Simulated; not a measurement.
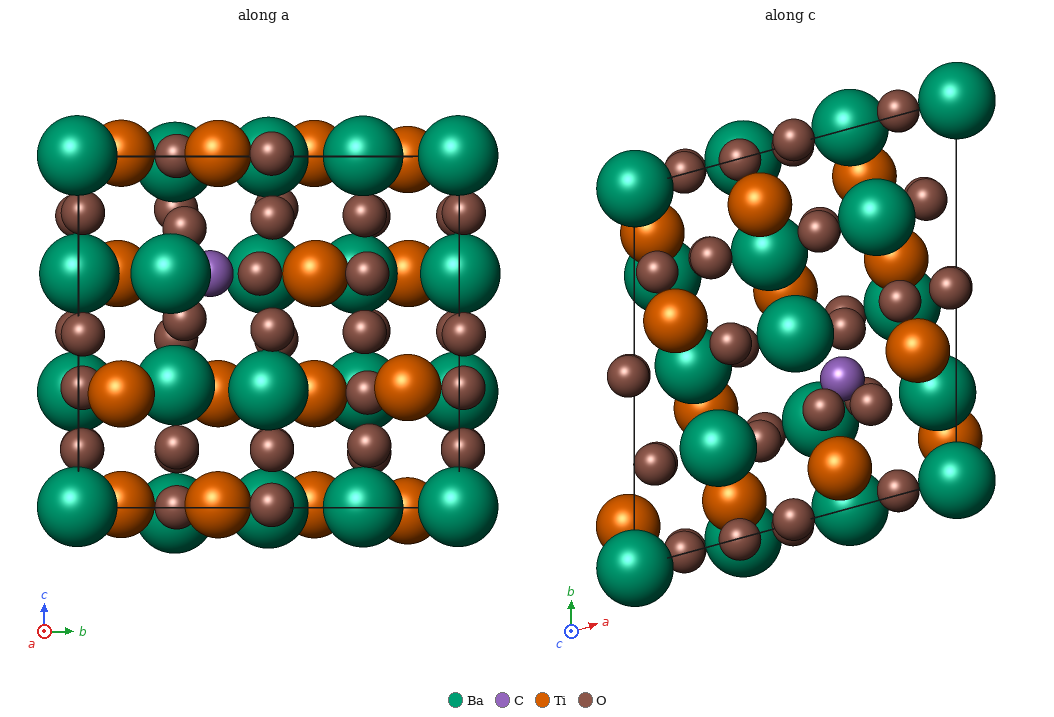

The crystal in a spheres-only representation, seen along the a axis and along the c axis. The frame is the simulation cell; atoms at its boundary are shown with their periodic copies.

Ba$_{12}$Ti$_{11}$CO$_{36}$, space group Cm (No. 8), a = 9.86 Å, b = 9.86 Å, c = 9.97 Å, α = 81.48°, β = 60.39°, γ = 72.55°.

All computed values are from DFT PBE, scalar-relativistic, plane waves, PAW. Settings: a basis cut at 420 eV, the zone sampled with 2×2×2 points, Gaussian smearing of 0.02 eV, no spin polarisation.

**Does it come out as a metal, or with a gap?**

A semiconductor at this level, with a gap of 2.64 eV on the k-mesh (the true edges may lie between mesh points, so the gap can be somewhat smaller).

The initial geometry was a structure listed in the Materials Project, repeated into a supercell with a point defect put in. The atoms were relaxed in a fixed cell with DFT PBE, scalar-relativistic, plane waves, PAW.

Timing: the PBE relaxation behind this (60 atoms in its input) needed 9.2 min on 8 threads of Arm Neoverse N1, with a peak memory of 6.6 GiB. The host was shared with other jobs. The program was a development build.
